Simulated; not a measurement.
# Two runs on V

System: V (Fm-3m, 1 atom in the cell).
Method of the first run: DFT, PBE, all-electron LAPW, scalar-relativistic, spin-polarised.

The structure derives from an entry of the Crystallography Open Database. Its volume is 1.08 times that of the source entry. Text and figures count atoms from 1; the logs count them from 0 in places.

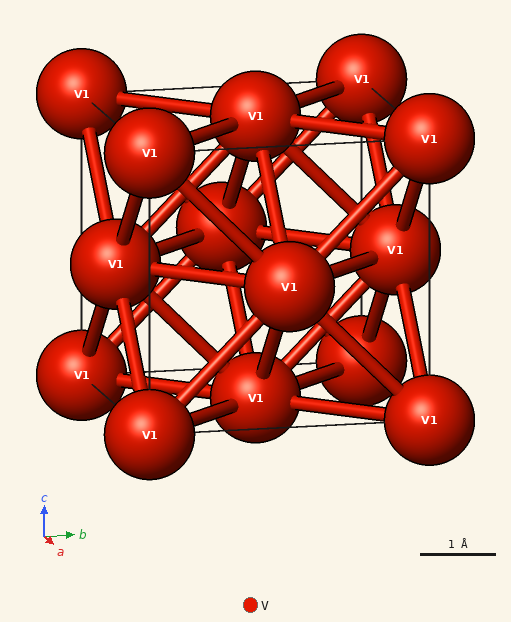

Fig. 1: The starting structure (ball-and-stick view of the cell 4 times as large as that of the calculation, set on its symmetry axes, seen slightly off an axis; atoms are numbered from 1 in the order of the input). Near neighbours in the crystal (not all of them lie inside the picture): V has 12 V at 2.75 Å.

Input file, the first run:
```yaml
crystal:
  lattice:
    - [0.0, 1.9442426514, 1.9442426514]
    - [1.9442426514, 0.0, 1.9442426514]
    - [1.9442426514, 1.9442426514, 0.0]
  atoms:
    - { symbol: V, position: [0.0, 0.0, 0.0], spin: 1.5 }
magnetization:
  spin_polarized: true
kpoints:
  mp_grid: { grid: [15, 15, 15] }
scf:
  occupations: { method: fermi_dirac, width: 0.05 }
hamiltonian:
  xc: pbe
  pseudopotentials: { kind: all_electron, lapw: { basis_error: 0.001 } }
output:
  forces: true
  stress: true
relax:
  f_tol: 0.005
  max_steps: 80
  cell: {}
```

Launched with:
```bash
dft run input.yaml --threads 1 --pin off --max-ram 3072MiB --backend cpu --events-out ev --progress --plain --runs-dir out
```

Hardware: 1 thread of an Arm (aarch64) CPU, shared host.

Output, shortened to warnings, some set-up lines, iterations and results (the first run):
```
WARN: the starting moments were not kept: the SCF closed with an absolute magnetisation of 7.8e-7 μB, where they sum to 1.5 μB in size (1 site). That is at most 0.1 of that sum. Measured as dr2_m measures the in/out step, that magnetisation stands 8.4e-14 eV from none, at or under the dr2_threshold of 1.0e-7 eV: it is no larger than a step whose dr2_m would equal this threshold. The system may …
Basis set: ecut = 247.88018719181534 eV, 137 PW (Γ), exchange–correlation at level 2
Symmetry: 48 space group operations
k-points: 120 of 3375
Initial density: superposition of atomic densities (chi_scale 0.1, normalization cell)
[...]
SCF iter   1: F=—  HF=-25831.529811 eV  |F-HF|=—  |Δ(HF+E_count)|=         —  Δρ=1.90e-2 (↑1.90e-2 ↓1.02e-2)  dr2=3.23e-2  dr2_m=1.78e-2  M=1.225 μB ∫|m|=1.225 μB  β_m=0.30  …
SCF iter   2: F=—  HF=-25832.006689 eV  |F-HF|=—  |Δ(HF+E_count)|=         —  Δρ=4.93e-2 (↑4.93e-2 ↓4.66e-2)  dr2=8.48e-3  dr2_m=3.06e-1  M=0.178 μB ∫|m|=0.178 μB  β_m=1.00  …
SCF iter   3: F=—  HF=-25831.810465 eV  |F-HF|=—  |Δ(HF+E_count)|=   1.96e-1  Δρ=3.53e-3 (↑3.53e-3 ↓2.92e-3)  dr2=1.70e-3  dr2_m=8.07e-4  M=0.108 μB ∫|m|=0.108 μB  β_m=0.30  …
SCF iter   4: F=—  HF=-25831.818503 eV  |F-HF|=—  |Δ(HF+E_count)|=         —  Δρ=3.08e-3 (↑3.08e-3 ↓2.51e-3)  dr2=7.14e-4  dr2_m=8.09e-4  M=0.087 μB ∫|m|=0.087 μB  β_m=0.65  …
SCF iter   5: F=—  HF=-25831.827319 eV  |F-HF|=—  |Δ(HF+E_count)|=   8.82e-3  Δρ=1.73e-3 (↑1.73e-3 ↓1.47e-3)  dr2=6.92e-5  dr2_m=3.20e-4  M=0.037 μB ∫|m|=0.037 μB  β_m=0.63  …
[... 27 lines ...]
SCF iter   1: F=—  HF=-25831.851270 eV  |F-HF|=—  |Δ(HF+E_count)|=         —  Δρ=1.64e-6 (↑1.64e-6 ↓1.64e-6)  dr2=9.68e-10  dr2_m=4.67e-19  M=-0.000 μB ∫|m|=0.000 μB  …
SCF iter   2: F=—  HF=-25831.851270 eV  |F-HF|=—  |Δ(HF+E_count)|=   1.01e-8  Δρ=3.71e-7 (↑3.71e-7 ↓3.71e-7)  dr2=4.45e-11  dr2_m=5.98e-20  M=-0.000 μB ∫|m|=0.000 μB  …
SCF iter   3: F=-25831.851270 eV  HF=-25831.851270 eV  |F-HF|=1.09e-11  |Δ(HF+E_count)|=   1.06e-9  Δρ=4.77e-7 (↑4.77e-7 ↓4.77e-7)  dr2=7.84e-11  dr2_m=3.38e-20  M=-0.000 μB …
SCF 5 converged in 3 iterations: F = -25831.851270 eV  dr2 = 7.84e-11
relax step   5: F+E_penalty+E_count = -25831.85127043 eV  Δ(F+E_penalty+E_count) = +1.656e-6 eV  max|allowed force component| = 0.000e0 eV/Å  Δτ_max = 0.0000 Å  P = -0.011 …
basis re-selected at this cell: Δ(F+E_penalty+E_count) = +1.656e-6 eV, ΔP = -0.000 GPa vs the last step (what re-selecting the basis moved, after the strain that the cell walked since its last selection, with what the two solves' SCF thresholds leave and, on support functions, any second-order …
SCF converged after 3 iterations
Magnetization: -0.0000 μB (6.5000 up, 6.5000 down)
Absolute magnetization: 0.0000 μB (∫|ρ↑−ρ↓|)
Spin contamination: 0.0000 ħ² per cell (⟨S²⟩ above its minimum at these occupations)
Per-site moments (μB) at R_I (Å): [(-8.718714639144309e-11, 1.3087850746623864)]
Free energy (F): -25831.851270 eV
Harris-Foulkes:  -25831.851270 eV  (|F-HF|=1.09e-11)
Internal energy: -25831.836906 eV  (E = F + TS)
E sigma→0 (E₀):  -25831.844088 eV
Entropy (-TS):   -0.014364 eV (-14.364 meV/atom)
Fermi energy:    16.756803 eV
--- Per-component energies (eV) ---
  E_band       = -145.556221
  E_kinetic    = 26106.530249
  E_xc         = -1236.072109
  E_electrostatic = -50702.295045  (all electrons and nuclei)
  E_smearing   = -0.014364  (= −TS)
  E_closure    = 0.000000  (closes the sum)
  E_atoms      = -25823.683572  (free atoms, spherical and without spin; not in F)
  Σ components = -25831.851270   (vs F -25831.851270, Δ=0.00e0)
  Basis errors (estimates in eV, not in F): energy 2.3e-4 per atom: plane waves 1.9e-4 (1.1e-4 summed), levels above the bands 1.5e-102, relativity 9.1e-9, radial functions 3.4e-5, core shells 8.7e-8; eigenvalues (radial functions only) 1.4e-6; not estimated: angular momenta, meshes, grids; target …
--- Forces (eV/Å), atoms counted from 1 ---
  atom   1  V     -0.00000000    -0.00000000     0.00000000
  max |Σ_I F_I| component: 2.30e-31 eV/Å
--- Stress (GPa, compression-positive) ---
       -0.011045       0.000000       0.000000
        0.000000      -0.011045       0.000000
        0.000000       0.000000      -0.011045
  P = ⅓ Tr σ = -0.0110 GPa (-0.110 kbar)
--- Relaxed structure (4 steps of the walk, 4 accepted, 1 SCFs on fresh bases) ---
  F+E_penalty+E_count = -25831.85127043 eV   max|allowed force component| = 0.000e0 eV/Å   (the final SCF, on the basis selected at the relaxed cell)
  cell:  # Å, volume = 13.8952 Å³
    - [-3.503063953215329e-35, 1.9081460107212536, 1.9081460107212536]
    - [1.9081460107212536, 1.0190739746390788e-34, 1.9081460107212536]
[...]
```

The input of the second run differs as follows (lines with − go, lines with + come):
```diff
+  mixing: { preconditioner: local_kerker }
```

Predict how the results change.

Both reach the same energy, so the change doesn't alter the result. The SCF takes 29 iterations over all geometry steps against 27.

Output, shortened to warnings, some set-up lines, iterations and results (the second run):
```
WARN: the starting moments were not kept: the SCF closed with an absolute magnetisation of 1.5e-8 μB, where they sum to 1.5 μB in size (1 site). That is at most 0.1 of that sum. Measured as dr2_m measures the in/out step, that magnetisation stands 4.1e-17 eV from none, at or under the dr2_threshold of 1.0e-7 eV: it is no larger than a step whose dr2_m would equal this threshold. The system may …
Basis set: ecut = 247.88018719181534 eV, 137 PW (Γ), exchange–correlation at level 2
Symmetry: 48 space group operations
k-points: 120 of 3375
Initial density: superposition of atomic densities (chi_scale 0.1, normalization cell)
[...]
SCF iter   1: F=—  HF=-25831.529811 eV  |F-HF|=—  |Δ(HF+E_count)|=         —  Δρ=1.90e-2 (↑1.90e-2 ↓1.02e-2)  dr2=3.23e-2  dr2_m=1.78e-2  M=1.225 μB ∫|m|=1.225 μB  β_m=0.30  …
SCF iter   2: F=—  HF=-25832.003336 eV  |F-HF|=—  |Δ(HF+E_count)|=         —  Δρ=4.96e-2 (↑4.96e-2 ↓4.64e-2)  dr2=1.09e-2  dr2_m=3.07e-1  M=0.177 μB ∫|m|=0.178 μB  β_m=1.00  …
SCF iter   3: F=—  HF=-25831.809720 eV  |F-HF|=—  |Δ(HF+E_count)|=   1.94e-1  Δρ=4.19e-3 (↑4.19e-3 ↓3.66e-3)  dr2=4.03e-3  dr2_m=8.04e-4  M=0.108 μB ∫|m|=0.108 μB  β_m=0.30  …
SCF iter   4: F=—  HF=-25831.817972 eV  |F-HF|=—  |Δ(HF+E_count)|=         —  Δρ=3.66e-3 (↑3.66e-3 ↓3.05e-3)  dr2=2.42e-3  dr2_m=8.07e-4  M=0.087 μB ∫|m|=0.087 μB  β_m=0.65  …
SCF iter   5: F=—  HF=-25831.827483 eV  |F-HF|=—  |Δ(HF+E_count)|=   9.51e-3  Δρ=1.89e-3 (↑1.89e-3 ↓1.50e-3)  dr2=4.23e-4  dr2_m=2.85e-4  M=0.034 μB ∫|m|=0.034 μB  β_m=0.64  …
[... 29 lines ...]
SCF iter   1: F=—  HF=-25831.851270 eV  |F-HF|=—  |Δ(HF+E_count)|=         —  Δρ=1.70e-6 (↑1.70e-6 ↓1.70e-6)  dr2=1.07e-9  dr2_m=5.67e-19  M=0.000 μB ∫|m|=0.000 μB  β_m=0.65  …
SCF iter   2: F=—  HF=-25831.851270 eV  |F-HF|=—  |Δ(HF+E_count)|=   9.48e-9  Δρ=6.34e-7 (↑6.34e-7 ↓6.34e-7)  dr2=1.76e-10  dr2_m=1.33e-19  M=0.000 μB ∫|m|=0.000 μB  β_m=0.49 …
SCF iter   3: F=-25831.851270 eV  HF=-25831.851270 eV  |F-HF|=3.64e-11  |Δ(HF+E_count)|=   1.06e-9  Δρ=7.02e-7 (↑7.02e-7 ↓7.02e-7)  dr2=2.12e-10  dr2_m=2.73e-20  M=0.000 μB …
SCF 5 converged in 3 iterations: F = -25831.851270 eV  dr2 = 2.12e-10
relax step   5: F+E_penalty+E_count = -25831.85127043 eV  Δ(F+E_penalty+E_count) = +1.656e-6 eV  max|allowed force component| = 0.000e0 eV/Å  Δτ_max = 0.0000 Å  P = -0.011 …
basis re-selected at this cell: Δ(F+E_penalty+E_count) = +1.656e-6 eV, ΔP = -0.000 GPa vs the last step (what re-selecting the basis moved, after the strain that the cell walked since its last selection, with what the two solves' SCF thresholds leave and, on support functions, any second-order …
SCF converged after 3 iterations
Magnetization: 0.0000 μB (6.5000 up, 6.5000 down)
Absolute magnetization: 0.0000 μB (∫|ρ↑−ρ↓|)
Spin contamination: 0.0000 ħ² per cell (⟨S²⟩ above its minimum at these occupations)
Per-site moments (μB) at R_I (Å): [(1.972484398038432e-10, 1.3087849716191438)]
Free energy (F): -25831.851270 eV
Harris-Foulkes:  -25831.851270 eV  (|F-HF|=3.64e-11)
Internal energy: -25831.836906 eV  (E = F + TS)
E sigma→0 (E₀):  -25831.844088 eV
Entropy (-TS):   -0.014364 eV (-14.364 meV/atom)
Fermi energy:    16.756809 eV
--- Per-component energies (eV) ---
  E_band       = -145.556128
  E_kinetic    = 26106.530194
  E_xc         = -1236.072102
  E_electrostatic = -50702.294998  (all electrons and nuclei)
  E_smearing   = -0.014364  (= −TS)
  E_closure    = 0.000000  (closes the sum)
  E_atoms      = -25823.683572  (free atoms, spherical and without spin; not in F)
  Σ components = -25831.851270   (vs F -25831.851270, Δ=0.00e0)
  Basis errors (estimates in eV, not in F): energy 2.3e-4 per atom: plane waves 1.9e-4 (1.1e-4 summed), levels above the bands 1.5e-102, relativity 9.1e-9, radial functions 3.4e-5, core shells 8.7e-8; eigenvalues (radial functions only) 1.4e-6; not estimated: angular momenta, meshes, grids; target …
--- Forces (eV/Å), atoms counted from 1 ---
  atom   1  V     -0.00000000     0.00000000     0.00000000
  max |Σ_I F_I| component: 1.31e-31 eV/Å
--- Stress (GPa, compression-positive) ---
       -0.010997       0.000000      -0.000000
        0.000000      -0.010997       0.000000
       -0.000000       0.000000      -0.010997
  P = ⅓ Tr σ = -0.0110 GPa (-0.110 kbar)
--- Relaxed structure (4 steps of the walk, 4 accepted, 1 SCFs on fresh bases) ---
  F+E_penalty+E_count = -25831.85127043 eV   max|allowed force component| = 0.000e0 eV/Å   (the final SCF, on the basis selected at the relaxed cell)
  cell:  # Å, volume = 13.8952 Å³
    - [4.315143190358453e-34, 1.9081458604891366, 1.9081458604891366]
    - [1.9081458604891366, -1.8629953995274498e-34, 1.9081458604891366]
[...]
```

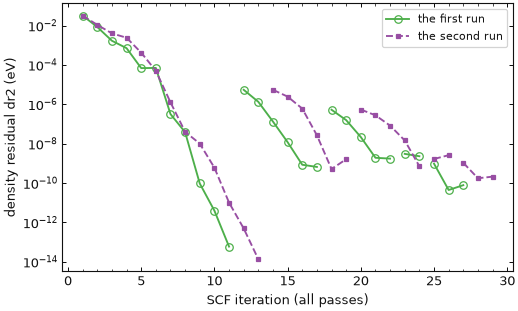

Fig. 2: Convergence of the two runs: density residual dr2 against the SCF iteration. A break in a curve parts two SCF passes. The first run takes 27 iterations in all, and the second run takes 29.

The two runs side by side:

```csv
quantity,the first run,the second run
outcome,converged,converged
free energy per atom (eV),−25831.8513,−25831.8513
"energy per atom, smearing taken to zero (eV)",−25831.8441,−25831.8441
net moment of the cell (μB),0.00,0.00
absolute moment of the cell (μB),0.00,0.00
pressure (GPa),−0.01,−0.01
largest force (eV/Å),0.000,0.000
SCF iterations,27,29
irreducible k-points,120,120
wall time (shared host),35 s,35 s
```

For both runs: Warnings: starting moments were lost or changed.
